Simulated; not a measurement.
## Single-point calculation of MnO (part 2 of 2)

Continued. System: MnO (Fm-3m, 4 atoms in the cell). Method: DFT PBEsol+U, scalar-relativistic, plane waves, PAW, Ueff = 8 eV on Mn atom 1 d; Ueff = 8 eV on Mn atom 3 d, spin-polarised; cutoff 420 eV, 7×7×7 k-mesh, Gaussian smearing of 0.05 eV, collinear spins. The structure derives from an entry of the Crystallography Open Database. It belongs to a series of runs on one base structure; here: antiferromagnetic start, free.

Output, continued
```
  k-point 1 ↑: bands = ["-68.5177", "-63.4670", "-37.4032", "-37.3897", "-37.3824", "-32.4410", "-32.4222", "-32.4133", "-6.1320", "-5.3308", "5.1648", "5.8102", "6.0207", "6.2633", "6.7148", "7.3369", "8.9016", "9.3947", "9.5735", "10.1974", "10.4831", "14.2707", "17.1127", "18.4393", "18.4434", "18.5492", "18.5851", "19.7973", "21.7721", "23.5343", "26.3757", "27.2914"]
  k-point 2 ↑: bands = ["-68.5171", "-63.4654", "-37.4039", "-37.4015", "-37.3809", "-32.4406", "-32.4403", "-32.4114", "-5.8213", "-5.2493", "4.8575", "5.3328", "5.3697", "6.2954", "6.5924", "8.0043", "8.0430", "9.1325", "9.4412", "10.0781", "11.3219", "15.8996", "17.8431", "18.2313", "18.5730", "18.6764", "19.2049", "20.9572", "21.7411", "21.9465", "24.7160", "26.6026"]
  k-point 39 ↓: bands = ["-68.5130", "-63.4637", "-37.4108", "-37.4108", "-37.3986", "-32.4488", "-32.4484", "-32.4351", "-5.5582", "-5.1829", "5.6380", "5.7142", "6.1580", "6.3217", "6.9833", "7.3412", "7.6403", "9.0306", "9.2464", "9.2859", "9.3188", "17.6324", "17.6821", "17.9236", "18.5737", "19.0911", "19.3434", "20.2478", "21.7405", "21.9733", "24.2220", "24.7542"]
Occupation matrices written to [file]
--- Löwdin populations: 4 sites ---
  site symbol       q [e]    m [muB]
     0     Mn     13.7044     4.8150
     1      O      7.1553    -0.0465
     2     Mn     13.7044    -4.8150
     3      O      7.1553     0.0465
  spilling = 0.006680 (of n_electrons = 42.000000)
--- Occupation matrices: 2 shells (run DFT+U table (all-electron-ortho-atomic); ε = 8.01e-4) ---
  Mn0 d_3D: site group Oh (m-3m); on the run's cell D4h (4/mmm)
  Mn0 d_3D up     Tr n = 4.9852  λ = 0.996 0.996 0.997 0.997 0.999  [2× z2 0.50 (Eg 1.00) Eg(1.00)/A1g(0.50) | 2× xz 0.50 (T2g 1.00) T2g(1.00)/Eg(1.00) | yz 1.00 (T2g 1.00) T2g(1.00)/B1g(1.00)]
  Mn0 d_3D dn     Tr n = 0.2012  λ = 0.021 0.023 0.023 0.067 0.068  [yz 1.00 (T2g 1.00) T2g(1.00)/B1g(1.00) | 2× xz 0.50 (T2g 1.00) T2g(1.00)/Eg(1.00) | x2-y2 0.75 (Eg 1.00) Eg(1.00)/A1g(1.00) | z2 0.75 (Eg 1.00) Eg(1.00)/B2g(1.00)]
  specified occupation → Mn0 d_3D up: matrix, ‖Δ‖_F = 0.0605, Tr Δ = -0.1352, displaced = 0.0676, d_λ = 0.0605; orbital distance = 0.0000
  specified occupation → Mn0 d_3D dn: matrix, ‖Δ‖_F = 0.0671, Tr Δ = -0.1012, displaced = 0.0506, d_λ = 0.0671; orbital distance = 0.0000
  Mn2 d_3D: site group Oh (m-3m); on the run's cell D4h (4/mmm)
  Mn2 d_3D up     Tr n = 0.2012  λ = 0.021 0.023 0.023 0.067 0.068  [yz 1.00 (T2g 1.00) T2g(1.00)/B1g(1.00) | 2× xz 0.50 (T2g 1.00) T2g(1.00)/Eg(1.00) | x2-y2 0.75 (Eg 1.00) Eg(1.00)/A1g(1.00) | z2 0.75 (Eg 1.00) Eg(1.00)/B2g(1.00)]
  Mn2 d_3D dn     Tr n = 4.9852  λ = 0.996 0.996 0.997 0.997 0.999  [2× z2 0.50 (Eg 1.00) Eg(1.00)/A1g(0.50) | 2× xz 0.50 (T2g 1.00) T2g(1.00)/Eg(1.00) | yz 1.00 (T2g 1.00) T2g(1.00)/B1g(1.00)]
  specified occupation → Mn2 d_3D up: matrix, ‖Δ‖_F = 0.0671, Tr Δ = -0.1012, displaced = 0.0506, d_λ = 0.0671; orbital distance = 0.0000
  specified occupation → Mn2 d_3D dn: matrix, ‖Δ‖_F = 0.0605, Tr Δ = -0.1352, displaced = 0.0676, d_λ = 0.0605; orbital distance = 0.0000
  Tr n, λ and their labels are of the run-group-symmetrised matrices; stabiliser: 32 of 64 elements of G0×{1,Θ} (closed), max defect 2.3e-15 at τ = 1.7e-4
```

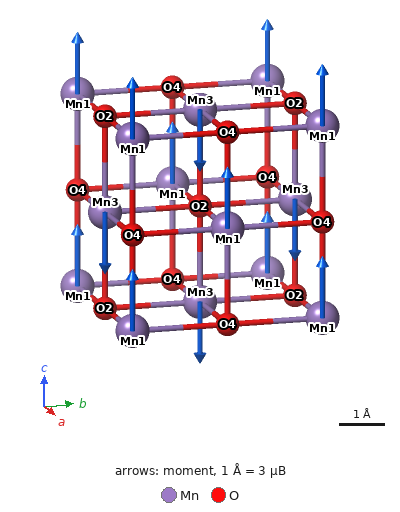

*Magnetic moments of the sites as blue arrows (ball-and-stick view of the cell 2 times as large as that of the calculation, set on its symmetry axes, seen slightly off an axis; atoms are numbered from 1 in the order of the input); small moments hardly show. The run is collinear, so the axis drawn is arbitrary.*

Site moments: Mn1 (4.32 μB); Mn3 (−4.32 μB). They are counted near the atoms and needn't add up to the moment of the cell.

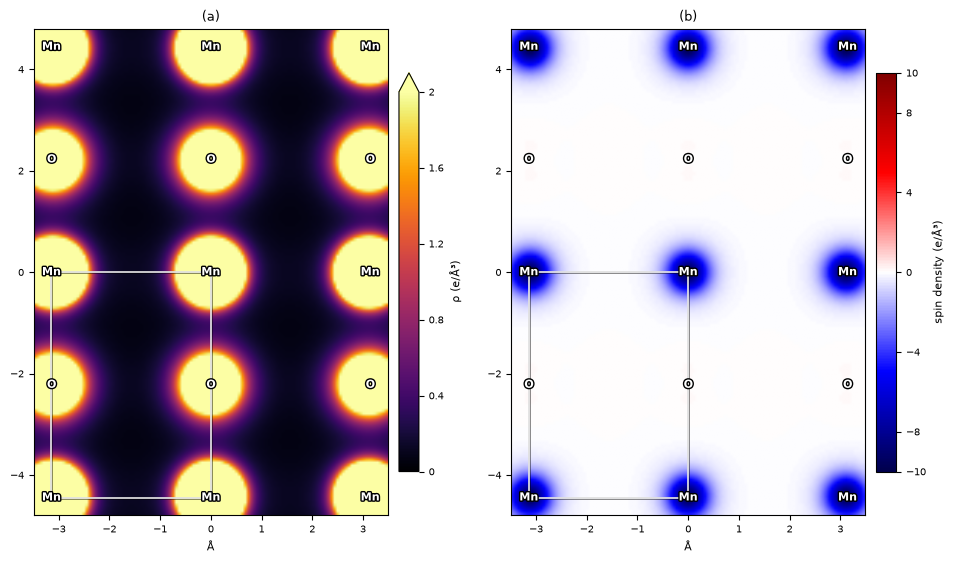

*(a) valence charge density (pseudo); (b) spin density (up minus down) on the (100) plane of the conventional cell of the magnetic structure.*

The section cuts through Mn and O sites. Mn–O (2.22 Å): ρ at the midpoint is about 0.37 e/Å³. Away from the nuclei the density in this plane falls to 0.07 e/Å³ at its lowest. The cell of the calculation (4 atoms) carries 0.0 μB net. The plotted fields are those of the smooth pseudo-waves, so they aren't physical inside the PAW spheres.

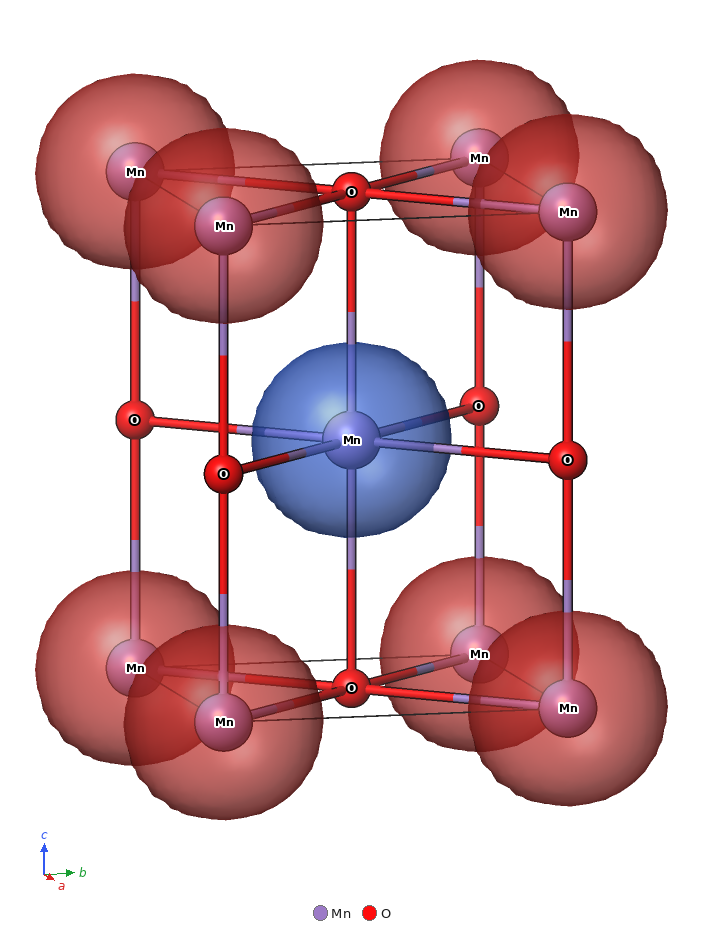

*Isosurfaces of the spin density (up minus down) at +0.3 (red) and −0.3 e/Å³ (blue), seen slightly off an axis. Sticks mark near contacts. The outline is the cell set on symmetry axes of the magnetic structure.*

The cell of the calculation (4 atoms) carries 0.0 μB net.

This output came from the following input.

The input
```yaml
crystal:
  lattice:
    - [0.0, 2.22200033, 2.22200033]
    - [4.44400066, 2.22200033, 2.22200033]
    - [4.44400066, 4.44400066, 0.0]
  atoms:
    - { symbol: Mn, position: [0.0, 0.0, 0.0], spin: 5.0 }
    - { symbol: O, position: [0.5, 0.5, 0.0] }
    - { symbol: Mn, position: [0.0, 0.0, 0.5], spin: -5.0 }
    - { symbol: O, position: [0.5, 0.5, 0.5] }
basis:
  ecutwfc: 420
  ecutrho_ratio: 4
kpoints:
  mp_grid: { grid: [7, 7, 7] }
hamiltonian:
  xc: pbesol
  hubbard:
    sites:
      - { site: 0, l: d, u_eff: 8.0, starting_ns: [{ spin: up, occupation_matrix: s0up }, { spin: down, occupation_matrix: s0down }] }
      - { site: 2, l: d, u_eff: 8.0, starting_ns: [{ spin: up, occupation_matrix: s2up }, { spin: down, occupation_matrix: s2down }] }
    occupation_matrices:
      s0up:
        matrix:
          - [0.97, 0.0, 0.0, 0.0, 0.0]
          - [0.0, 0.97, 0.0, 0.0, 0.0]
          - [0.0, 0.0, 0.97, 0.0, 0.0]
          - [0.0, 0.0, 0.0, 0.97, 0.0]
          - [0.0, 0.0, 0.0, 0.0, 0.97]
      s0down:
        matrix:
          - [0.02, 0.0, 0.0, 0.0, 0.0]
          - [0.0, 0.02, 0.0, 0.0, 0.0]
          - [0.0, 0.0, 0.02, 0.0, 0.0]
          - [0.0, 0.0, 0.0, 0.02, 0.0]
          - [0.0, 0.0, 0.0, 0.0, 0.02]
      s2up:
        matrix:
          - [0.02, 0.0, 0.0, 0.0, 0.0]
          - [0.0, 0.02, 0.0, 0.0, 0.0]
          - [0.0, 0.0, 0.02, 0.0, 0.0]
          - [0.0, 0.0, 0.0, 0.02, 0.0]
          - [0.0, 0.0, 0.0, 0.0, 0.02]
      s2down:
        matrix:
          - [0.97, 0.0, 0.0, 0.0, 0.0]
          - [0.0, 0.97, 0.0, 0.0, 0.0]
          - [0.0, 0.0, 0.97, 0.0, 0.0]
          - [0.0, 0.0, 0.0, 0.97, 0.0]
          - [0.0, 0.0, 0.0, 0.0, 0.97]
    ns_hold: { iters: 8 }
scf:
  occupations: { method: gaussian, width: 0.05 }
  lower_state_search: "off"
  max_iter: 150
output:
  forces: true
  stress: true
  eigenvalues: true
  populations: true
  hubbard: { sites: [{ site: 0, l: d }, { site: 2, l: d }] }
  write_density: true
  write_potential: true
  elf: true
  volumetric_format: npy
magnetization:
  spin_polarized: true
```

Run as:
```bash
dft run input.yaml --threads 2 --pin off --max-ram 3072MiB --backend cpu --events-out ev --progress --plain --runs-dir out
```

Summary

| quantity | value |
| --- | --- |
| outcome | converged |
| space group (tolerance 0.01 Å) | Fm-3m (225) |
| electrons treated | 42 |
| free energy | −8856.4036 eV |
| Fermi energy | 12.713 eV |
| gap on the k-point mesh | 1.27 eV |
| net moment of the cell | 0.00 μB |
| integrated absolute moment | 9.78 μB |
| pressure | 6.94 GPa |
| largest force (length of the vector) | under 0.001 eV/Å |
| hardware | 2 threads of AMD EPYC (Zen 5), 64 GiB of memory available, shared host |
| wall time | 2.2 s (CPU time 4 s) |
| peak memory | 0.46 GiB |

Notes

The cell is under a pressure of 6.9 GPa at this level, so it is not at its volume of zero pressure.
